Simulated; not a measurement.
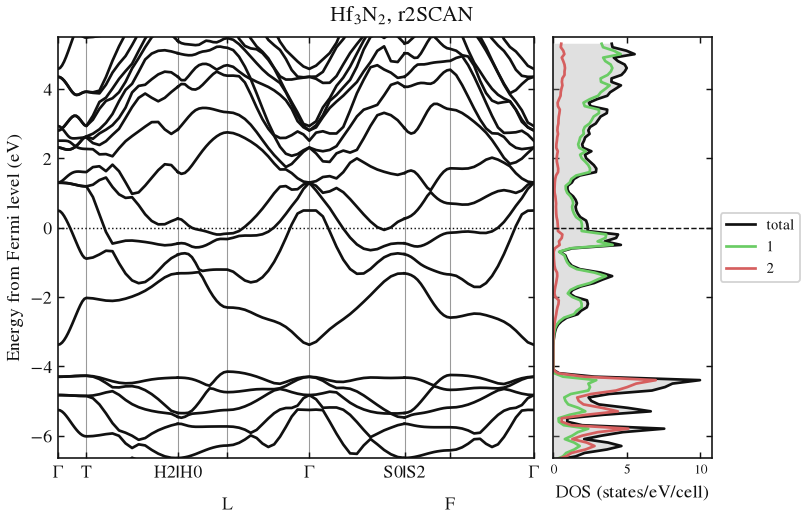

Band structure and density of states. Energies are counted from the Fermi level. The partial curves are projected on Löwdin-orthogonalised atomic shells.

System: Hf$_{3}$N$_{2}$, space group R3m, 5 atoms in the cell.

DFT r2SCAN, scalar-relativistic, plane waves, PAW, no spin polarisation, 12×12×12 k mesh, 500 eV cutoff, Gaussian smearing of 0.1 eV.

Assign each number in the legend. The candidates: Hf, N.

Answer. 1 is Hf; 2 is N.

Is there a gap at the Fermi level?

Answer. A metal: 3 bands cross the Fermi level along this path.

Spin-orbit coupling is left out, which matters for Hf.

Cost: a run of the r2SCAN single point behind this needed 3.5 min of wall time on one thread of AMD EPYC 9R45 (Zen 5). Shared host; development build.
